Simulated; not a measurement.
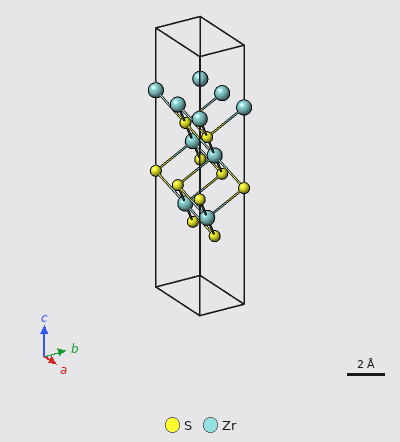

Fig. 1: The input geometry (ball-and-stick view of the 2 × 1 repeat of the cell, with the vacuum cut short, seen slightly off an axis). Near neighbours in the crystal (not all of them lie inside the picture): S has 3 Zr at 2.61 Å; Zr has 6 S at 2.61 Å; S has 6 Zr at 2.61 Å; Zr has 3 S at 2.61 Å.

Run report: ZrS, geometry relaxation (part 1 of 4)

System: ZrS (slab, 6 atoms in the cell).
Method: DFT, PBE, plane waves, PAW, Ueff = 5 eV on Zr d.

The structure derives from an entry of the Crystallography Open Database. The run did not end well. The input holds or restrains some coordinates.

## The input
```yaml
crystal:
  lattice:
    - [3.6971220907, 0.0, 0.0]
    - [-1.8485610454, 3.2018016515, 0.0]
    - [0.0, 0.0, 24.5467188659]
  atoms:
    - { symbol: S, position: [0.3333333333, 0.6666666667, 0.3462784597] }
    - { symbol: Zr, position: [0.6666666667, 0.3333333333, 0.4077670758] }
    - { symbol: S, position: [0.0, 0.0, 0.4692556919] }
    - { symbol: Zr, position: [0.3333333333, 0.6666666667, 0.5307443081] }
    - { symbol: S, position: [0.6666666667, 0.3333333333, 0.5922329242] }
    - { symbol: Zr, position: [0.0, 0.0, 0.6537215403] }
  symmetry: { detect: false }
basis:
  ecutwfc: 420
kpoints:
  mp_grid: { grid: [9, 9, 1] }
hamiltonian:
  xc: pbe
  hubbard: { sites: [{ species: Zr, l: d, u_eff: 5.0 }], double_counting: amf }
scf:
  occupations: { method: gaussian, width: 0.1 }
output:
  forces: true
  eigenvalues: true
relax:
  adjacent_minimum: "off"
  f_tol: 0.03
  max_steps: 70
  constraints: [{ sites: [0, 1, 2] }]
efield:
  axis: 3
  dipole_correction: true
  ramp_width: 0.04
```

Launched with:
```bash
dft run input.yaml --threads 2 --pin off --max-ram 5120MiB --backend cpu --events-out ev --progress --plain --runs-dir out
```

## Log
```
S: projections on atomic orbitals take those of the free atom [Ne] 3s2 3p4, of charge +0.00 (hamiltonian.pseudopotentials.projection_atoms); the dataset's partial waves leave at most 1.6e-7 of an orbital's norm unspanned inside its sphere
Zr: projections on atomic orbitals take those of the free atom [Ar 3d10] 4s2 4p6 4d2 5s2, of charge +0.00 (hamiltonian.pseudopotentials.projection_atoms); the dataset's partial waves leave at most 4.4e-6 of an orbital's norm unspanned inside its sphere
the start keeps a symmetry that the run doesn't impose, so 3 atoms are moved at random by 1.00e-2 Å, to let the relaxation leave a saddle point. relax.escape_saddle: false keeps them in place
Engine: dft, x86_64-unknown-linux-gnu
Pseudopotentials: kind: paw
Pseudopotential: S, paw, valence charge 6, recommended cutoff 420 eV (normal), S.paw
Pseudopotential: Zr, paw, valence charge 12, recommended cutoff 420 eV (normal), Zr.paw
Functional definition: PBE
  parameter kappa = 0.804
  parameter beta = 0.06672455060314922
  exchange = pbe_x(kappa = kappa, mu = beta*pi^2/3)
  correlation = pbe_c(beta = beta)
Crystal: 6 atoms, lattice volume = 290.571 Å³
Basis set: ecut = 420 eV, 5711 PW (Γ), exchange–correlation on 50×50×360 points (8 copies of the dense FFT grid, shifted against one another)
Bands: 33, of which v1, the nominal top of the filled ones, is band 27 counted from 1 (26 counted from 0)
Symmetry: 1 space group operations
k-points: 41 of 81 (time reversal used)
Non-local potential: S, projectors of the file, l = 0: 2, l = 1: 2, l = 2: 2
Non-local potential: Zr, projectors of the file, l = 0: 3, l = 1: 2, l = 2: 2, l = 3: 2
PAW form: soft (Blöchl's): semilocal exchange-correlation on the pseudo side does not see the compensation charge
PAW one-centre angular grid: S, 110 points (default); XC on 64 Gauss nodes
PAW one-centre angular grid: Zr, 590 points (default); XC on 64 Gauss nodes
Initial density: superposition of atomic densities (neutral atoms: chi_scale 0, normalization atom)
Initial wavefunctions: pseudopotential atomic-orbital guess
Functional: x = pbe(κ = 0.804, μ = 0.2195149727645171), c = pbe(β = 0.06672455060314922)
SCF iter   1: F=—  HF=-15265.553023 eV  |F-HF|=—  |Δ(HF+E_count)|=         —  Δρ=2.46e-2  dr2=1.14e1  ethr=3.10e-3  p=-0.000 e·Å  D=-3.24e-8 V/Å  ΔV_dip=0.00 eV  dr2_dipole=4.65e0  V_vac-E_F(+/−)=5.75/5.75 eV  ⟨swp⟩=8.2  Hψ=6709  notcnv=0
efield: sawtooth ramp at fractional position 0.9800 (placed from the atoms, in the widest stretch of the axis that holds none; the zero of the levels goes with the place), width 0.0400; the density the first Hamiltonian is built on has a dipole p = -0.000 e·Å; the dipole correction subtracts the counter field D = -3.24e-8 V/Å, which shifts the + side's vacuum level by +0.00 eV against the − side's; the planar-averaged density in the ramp window peaks in size at 2.2e-7 e/Å³
preconditioner: auto → LDOS  [metal: Δε(μ)=0.025 eV  Ē_g=7.710 eV  σ=0.100 eV  W_gap=0.14  n_scr=46 (ndim 8)  ℏωp=11.9 eV  f_vac=0.529  D(μ)=7.03/eV (n_scr^D=46)  β→1.0]
SCF iter   2: F=—  HF=-15264.683711 eV  |F-HF|=—  |Δ(HF+E_count)|=   8.69e-1  Δρ=1.13e-2  dr2=2.51e0  ethr=3.10e-3  p=0.019 e·Å  D=1.17e-2 V/Å  ΔV_dip=-0.29 eV  dr2_dipole=9.63e-1  V_vac-E_F(+/−)=4.84/5.12 eV  ⟨swp⟩=3.0  Hψ=2554  notcnv=0  defer=40
SCF iter   3: F=—  HF=-15264.544759 eV  |F-HF|=—  |Δ(HF+E_count)|=   1.39e-1  Δρ=5.91e-3  dr2=3.04e-1  ethr=3.10e-3  p=0.098 e·Å  D=6.12e-2 V/Å  ΔV_dip=-1.50 eV  dr2_dipole=1.12e-2  V_vac-E_F(+/−)=4.17/5.67 eV  ⟨swp⟩=2.4  Hψ=1909  notcnv=0  defer=40
SCF iter   4: F=—  HF=-15264.537161 eV  |F-HF|=—  |Δ(HF+E_count)|=   7.60e-3  Δρ=3.53e-3  dr2=1.44e-1  ethr=5.62e-4  p=0.088 e·Å  D=5.47e-2 V/Å  ΔV_dip=-1.34 eV  dr2_dipole=2.82e-2  V_vac-E_F(+/−)=4.08/5.42 eV  ⟨swp⟩=2.2  Hψ=1785  notcnv=0  defer=40
SCF iter   5: F=—  HF=-15264.539534 eV  |F-HF|=—  |Δ(HF+E_count)|=   2.37e-3  Δρ=1.62e-3  dr2=2.11e-2  ethr=2.68e-4  p=0.087 e·Å  D=5.42e-2 V/Å  ΔV_dip=-1.33 eV  dr2_dipole=1.65e-3  V_vac-E_F(+/−)=4.10/5.43 eV  ⟨swp⟩=2.2  Hψ=1639  notcnv=0  defer=40
SCF iter   6: F=—  HF=-15264.544755 eV  |F-HF|=—  |Δ(HF+E_count)|=   5.22e-3  Δρ=9.71e-4  dr2=2.23e-3  ethr=3.90e-5  p=0.088 e·Å  D=5.46e-2 V/Å  ΔV_dip=-1.34 eV  dr2_dipole=1.57e-5  V_vac-E_F(+/−)=4.09/5.43 eV  ⟨swp⟩=2.1  Hψ=1951  notcnv=0  defer=40
SCF iter   7: F=—  HF=-15264.547317 eV  |F-HF|=—  |Δ(HF+E_count)|=   2.56e-3  Δρ=8.61e-4  dr2=1.99e-3  ethr=4.13e-6  p=0.087 e·Å  D=5.41e-2 V/Å  ΔV_dip=-1.33 eV  dr2_dipole=1.14e-4  V_vac-E_F(+/−)=4.09/5.42 eV  ⟨swp⟩=2.6  Hψ=1992  notcnv=0  defer=40
SCF iter   8: F=—  HF=-15264.549205 eV  |F-HF|=—  |Δ(HF+E_count)|=   1.89e-3  Δρ=6.79e-4  dr2=1.95e-3  ethr=3.68e-6  p=0.088 e·Å  D=5.48e-2 V/Å  ΔV_dip=-1.34 eV  dr2_dipole=5.39e-4  V_vac-E_F(+/−)=4.10/5.44 eV  ⟨swp⟩=2.2  Hψ=2303  notcnv=0  defer=40
SCF iter   9: F=—  HF=-15264.551178 eV  |F-HF|=—  |Δ(HF+E_count)|=   1.97e-3  Δρ=5.09e-4  dr2=9.81e-4  ethr=3.61e-6  p=0.085 e·Å  D=5.29e-2 V/Å  ΔV_dip=-1.30 eV  dr2_dipole=8.82e-6  V_vac-E_F(+/−)=4.11/5.41 eV  ⟨swp⟩=2.4  Hψ=2444  notcnv=0  defer=40
SCF iter  10: F=—  HF=-15264.552044 eV  |F-HF|=—  |Δ(HF+E_count)|=   8.66e-4  Δρ=4.80e-4  dr2=7.25e-4  ethr=1.82e-6  p=0.086 e·Å  D=5.37e-2 V/Å  ΔV_dip=-1.32 eV  dr2_dipole=2.03e-5  V_vac-E_F(+/−)=4.10/5.42 eV  ⟨swp⟩=2.1  Hψ=1877  notcnv=0  defer=40
SCF iter  11: F=—  HF=-15264.552595 eV  |F-HF|=—  |Δ(HF+E_count)|=   5.51e-4  Δρ=4.83e-4  dr2=6.07e-4  ethr=1.34e-6  p=0.086 e·Å  D=5.38e-2 V/Å  ΔV_dip=-1.32 eV  dr2_dipole=2.55e-5  V_vac-E_F(+/−)=4.09/5.41 eV  ⟨swp⟩=2.1  Hψ=1710  notcnv=0  defer=40
SCF iter  12: F=—  HF=-15264.553449 eV  |F-HF|=—  |Δ(HF+E_count)|=   8.54e-4  Δρ=5.68e-4  dr2=6.64e-4  ethr=1.12e-6  p=0.087 e·Å  D=5.41e-2 V/Å  ΔV_dip=-1.33 eV  dr2_dipole=6.81e-6  V_vac-E_F(+/−)=4.08/5.41 eV  ⟨swp⟩=2.3  Hψ=1728  notcnv=0  defer=40
SCF iter  13: F=—  HF=-15264.554464 eV  |F-HF|=—  |Δ(HF+E_count)|=   1.02e-3  Δρ=6.66e-4  dr2=8.40e-4  ethr=1.12e-6  p=0.087 e·Å  D=5.43e-2 V/Å  ΔV_dip=-1.33 eV  dr2_dipole=1.32e-5  V_vac-E_F(+/−)=4.08/5.41 eV  ⟨swp⟩=2.1  Hψ=1796  notcnv=0  defer=40
SCF iter  14: F=—  HF=-15264.555028 eV  |F-HF|=—  |Δ(HF+E_count)|=   5.64e-4  Δρ=7.25e-4  dr2=9.63e-4  ethr=1.12e-6  p=0.087 e·Å  D=5.43e-2 V/Å  ΔV_dip=-1.33 eV  dr2_dipole=6.58e-6  V_vac-E_F(+/−)=4.08/5.41 eV  ⟨swp⟩=2.0  Hψ=1476  notcnv=0  defer=40
SCF iter  15: F=—  HF=-15264.554580 eV  |F-HF|=—  |Δ(HF+E_count)|=   4.49e-4  Δρ=6.81e-4  dr2=8.63e-4  ethr=1.12e-6  p=0.087 e·Å  D=5.44e-2 V/Å  ΔV_dip=-1.33 eV  dr2_dipole=4.70e-6  V_vac-E_F(+/−)=4.08/5.41 eV  ⟨swp⟩=2.0  Hψ=1496  notcnv=0  defer=41
SCF iter  16: F=—  HF=-15264.553443 eV  |F-HF|=—  |Δ(HF+E_count)|=   1.14e-3  Δρ=5.44e-4  dr2=5.52e-4  ethr=1.12e-6  p=0.087 e·Å  D=5.44e-2 V/Å  ΔV_dip=-1.33 eV  dr2_dipole=7.99e-8  V_vac-E_F(+/−)=4.08/5.41 eV  ⟨swp⟩=2.1  Hψ=1821  notcnv=0  defer=41
SCF iter  17: F=—  HF=-15264.552727 eV  |F-HF|=—  |Δ(HF+E_count)|=   7.16e-4  Δρ=4.12e-4  dr2=3.17e-4  ethr=1.02e-6  p=0.087 e·Å  D=5.42e-2 V/Å  ΔV_dip=-1.33 eV  dr2_dipole=3.57e-6  V_vac-E_F(+/−)=4.08/5.41 eV  ⟨swp⟩=2.2  Hψ=1694  notcnv=0  defer=41
SCF iter  18: F=—  HF=-15264.552167 eV  |F-HF|=—  |Δ(HF+E_count)|=   5.60e-4  Δρ=2.69e-4  dr2=1.42e-4  ethr=5.87e-7  p=0.087 e·Å  D=5.41e-2 V/Å  ΔV_dip=-1.33 eV  dr2_dipole=2.26e-6  V_vac-E_F(+/−)=4.08/5.41 eV  ⟨swp⟩=2.5  Hψ=2240  notcnv=0  defer=41
SCF iter  19: F=—  HF=-15264.551853 eV  |F-HF|=—  |Δ(HF+E_count)|=   3.14e-4  Δρ=6.88e-5  dr2=1.10e-5  ethr=2.64e-7  p=0.087 e·Å  D=5.40e-2 V/Å  ΔV_dip=-1.33 eV  dr2_dipole=5.45e-9  V_vac-E_F(+/−)=4.09/5.41 eV  ⟨swp⟩=3.0  Hψ=2535  notcnv=0  defer=41
SCF iter  20: F=-15264.551878 eV  HF=-15264.551872 eV  |F-HF|=6.15e-6  |Δ(HF+E_count)|=   1.89e-5  Δρ=6.47e-5  dr2=7.65e-6  ethr=2.03e-8  p=0.087 e·Å  D=5.41e-2 V/Å  ΔV_dip=-1.33 eV  dr2_dipole=7.94e-8  V_vac-E_F(+/−)=4.08/5.41 eV  ⟨swp⟩=15.0  Hψ=7224  notcnv=0
The SCF converged. Along the directions that its mixing steps explored, a Ritz value of the dielectric operator 1 − χ₀K read negative at each of the last 4 readings (its real part and the size of its imaginary part sum to between -0.32 and -0.31).
SCF 1 converged in 20 iterations: F = -15264.551878 eV  dr2 = 7.65e-6
  greatest PAW one-centre occupation: 0.996 electrons in one spin orbital (limit 2), on the Zr atom at site 5 (counted from 0), in its partial waves of l = 0
relax step   1: F+E_penalty+E_count = -15264.55187807 eV  Δ(F+E_penalty+E_count) = +0.000e0 eV  max|allowed force component| = 7.633e-1 eV/Å  Δτ_max = 0.0000 Å  (20 SCF iters, dr2 threshold 2.25e-5 eV, accepted)
Initial density: handed on by an earlier stage of this run
Initial wavefunctions: those handed on with the density
iter 1 solved again at ethr=7.20e-4 eV; its pass at ethr=3.10e-3 eV (dr2=3.89e-1 eV) is discarded
```
